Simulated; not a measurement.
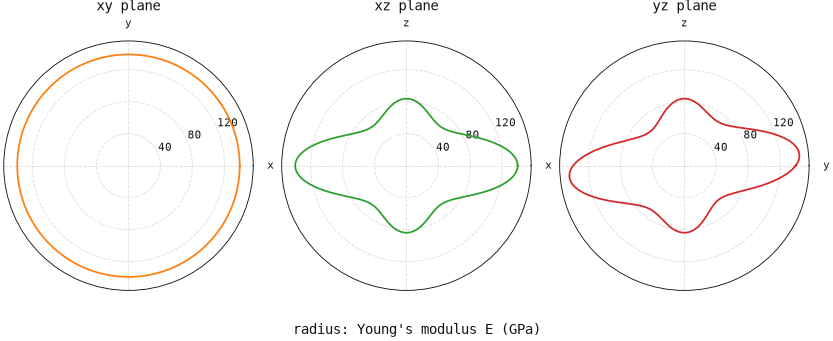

The picture above shows the Young's modulus as a function of direction in the xy, xz and yz planes for ZrS₂, space group P-3m1 (No. 164).

The given structure:
```xyz
3
Lattice="3.5854 0.0000 0.0000 -1.7927 3.1050 0.0000 0.0000 0.0000 5.5012" Properties=species:S:1:pos:R:3 pbc="T T T"
Zr    0.0000    0.0000    0.0000
S     0.0000    2.0700    1.4702
S     1.7927    1.0350    4.0310
```

Calculation: elastic stress-strain coefficients at zero temperature from small strains of the given cell, Voigt order xx yy zz yz xz xy, Cartesian axes of the cell vectors; plane waves with PAW datasets, Γ-centred k mesh. Level: PBE with D3(BJ), no spin polarisation.

```tsv
setting	value
wave cutoff	420 eV
k mesh	12×12×8
occupations	fixed
ions	relaxed
strain amplitude	0.002
```

This calculation gives: bulk modulus 59.7 GPa, shear modulus 38.1 GPa, least Young's modulus over all directions 60.2 GPa and largest 144.4 GPa.

Now the cell is compressed by 13.5 % in volume, to 17.66 Å³/atom, with its shape relaxed. The second calculation uses smearing width 0.15 eV and occupations Fermi–Dirac. What happens?

The bulk modulus rises from 59.7 to 110.4 GPa (+85 %), the shear modulus rises from 38.1 to 59.2 GPa (+55 %), the least Young's modulus over all directions rises from 60.2 to 107.4 GPa (+78 %) and the largest rises from 144.4 to 186.8 GPa (+29 %). The shift of the bulk modulus amounts to a pressure derivative K′ = −d ln K/d ln V of 4.24.

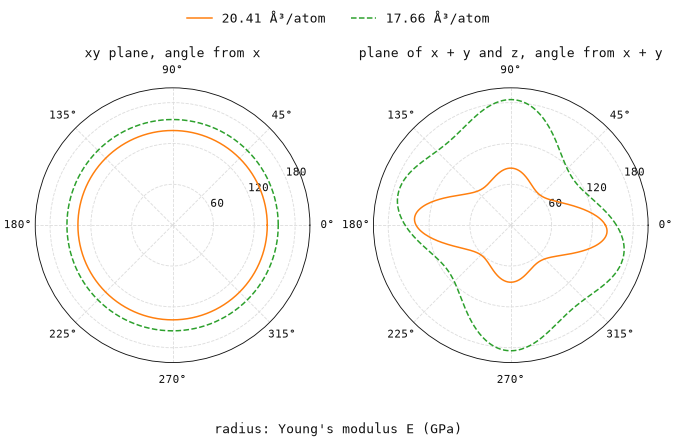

The two results together.

For 20.41 Å³/atom, limits of the calculation: a crossing between the sampled k points may be missed.

For 17.66 Å³/atom, limits of the calculation: metal sensitive to the k mesh.

Cost: of two timed runs behind this (PBE+D3(BJ) elastic-constant; inputs of 3 atoms), the shorter took 3.5 min of wall time and the longer 3.9 min, on one thread of Intel Xeon Platinum 8488C (Sapphire Rapids). Launch command: `dft run input.yaml --threads 1 --pin off --max-ram 3072MiB --backend cpu --events-out ev --progress --plain --runs-dir out`. The hosts were shared, and the program was a development build.
